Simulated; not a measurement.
**MnO: density, localisation and related maps**

Input

```
crystal:
  lattice:
    - [3.8995487957, 0.0, 0.0]
    - [0.0, 3.8995487957, 0.0]
    - [0.0, 0.0, 3.0708502228]
  atoms:
    - { symbol: Mn, position: [0.0, 0.5, 0.0534488687], spin: 3.29 }
    - { symbol: Mn, position: [0.5, 0.0, 0.9465511313], spin: 3.29 }
    - { symbol: O, position: [0.5, 0.5, 0.0], spin: 0.14 }
    - { symbol: O, position: [0.0, 0.0, 0.0], spin: 0.14 }
basis:
  ecutwfc: 420
kpoints:
  mp_grid: { grid: [12, 12, 14] }
hamiltonian:
  xc: pbesol
scf:
  occupations: { method: gaussian, width: 0.1 }
output:
  forces: true
  stress: true
  eigenvalues: true
  populations: true
  write_density: true
  write_potential: true
  elf: true
  volumetric_format: npy
magnetization:
  spin_polarized: true
relax:
  adjacent_minimum: "off"
  f_tol: 0.01
  max_steps: 60
  cell: { stress_tol: 0.1 }
```

Launched as:

```sh
dft run input.yaml --threads 1 --pin off --max-ram 2560MiB --backend cpu --events-out ev --progress --plain --runs-dir out
```

The fields are those of the run's last geometry, not of the input's.

Space group P4/mmm; the SCF solution may not be the lowest one; the program warned that another magnetic order may lie lower; spin-polarised.

These are results of an electronic-structure code, DFT PBEsol, scalar-relativistic, plane waves, PAW, not measurements.

Core electrons are frozen (PAW), and the valence fields are smoothed inside the atomic spheres.

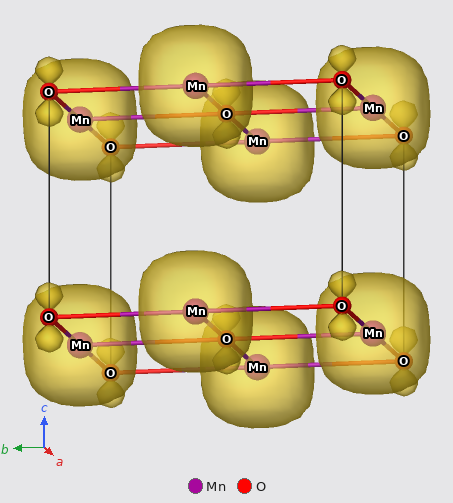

Figure 1. Isosurfaces of the spin density at +0.3 (yellow) and −0.3 e/Å³ (cyan), seen at an oblique angle. Sticks mark near contacts.

Q: Where is the spin, and how is it ordered?

A: The largest spin moments sit on Mn: +2.9 μB (×2) in one cell of 4 atoms, with smaller moments on other sites: O (up to +0.14 μB): parallel moments (a ferromagnetic arrangement) in this solution. The cell of the calculation (4 atoms) carries 7.1 μB of net spin moment. Only one sign reaches the isovalue.

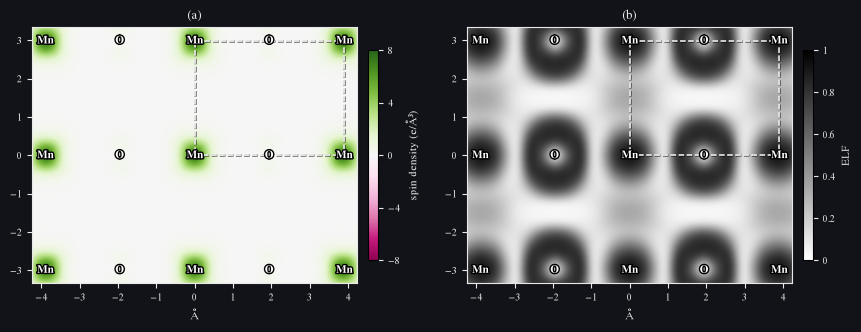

Figure 2. (a) magnetisation density (up minus down); (b) electron localisation function on the (100) plane of the calculation cell.

Q: Interpret the plot.

A:
- Atoms in the plane: Mn and O.
- Mn–O (1.95 Å): the ELF peaks at about 0.80 in the valence shell of O, 0.6 Å from its nucleus, and is about 0.20 at the midpoint: no shared electron pair shows on this line.
- The features right at Mn lie inside the PAW spheres, where the map follows smoothed inner orbitals and isn't to be read closely.

Run time: the PBEsol cell relaxation behind this (4 atoms in its input) took 6.7 min of wall time on one thread of Arm Neoverse V2, with a peak memory of 0.7 GiB. The host was shared, so the time is rough. The program was a development build.
